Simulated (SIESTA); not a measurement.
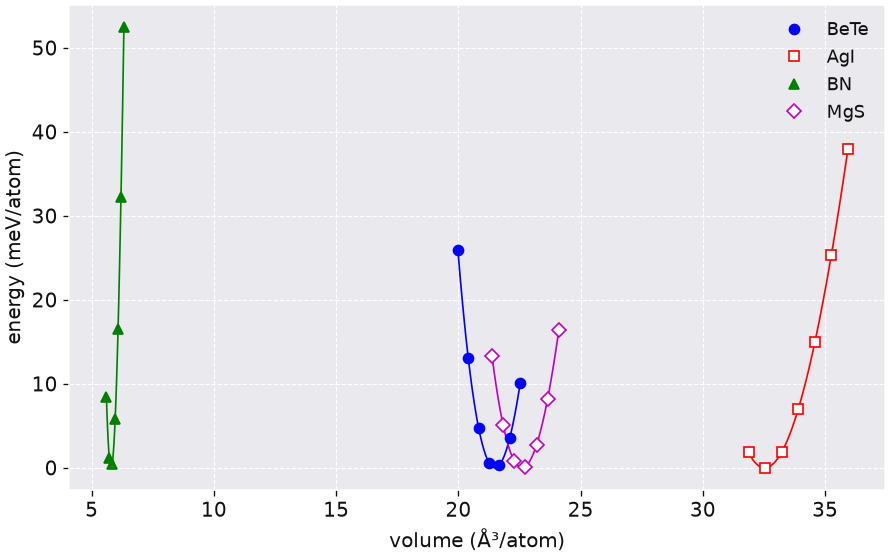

Energy against volume, with one curve for each compound, for AgI, BN, BeTe and MgS (all in space group F-43m (No. 216)).

Settings that differ: BeTe: k mesh 8×8×8; AgI: k mesh 7×7×7; BN: k mesh 13×13×13; MgS: k mesh 8×8×8.

The fitted equilibrium volumes, smallest first, are BN 5.793, BeTe 21.496, MgS 22.602, AgI 32.527 Å³/atom. The fitted bulk moduli, smallest first, are AgI 42.0, MgS 58.4, BeTe 69.9, BN 406.0 GPa.

Method: DFT in numerical atomic orbitals with pseudopotentials, no spin polarisation; energies at scaled volumes of the given cell, shape and fractions fixed, counted from the fit's minimum, third-order Birch-Murnaghan fit (SIESTA 5.4.2). Level: LDA.

```json
{"setting": "occupations", "value": "Fermi–Dirac"}
{"setting": "smearing width", "value": "0.05 eV"}
{"setting": "potentials", "value": "PseudoDojo 0.4 standard, converted to PSML, two zetas on semicore shells"}
```

Note: mulliken charges of long orbitals; short basis over semicore shells (BeTe, AgI).

Cost: 4 timed runs behind this (LDA equation of state; inputs of 2 atoms) needed 2.2 to 13 min of wall time each, on one thread of various Arm Neoverse and Intel Xeon processors. The hosts were shared with other jobs, which can slow a run.
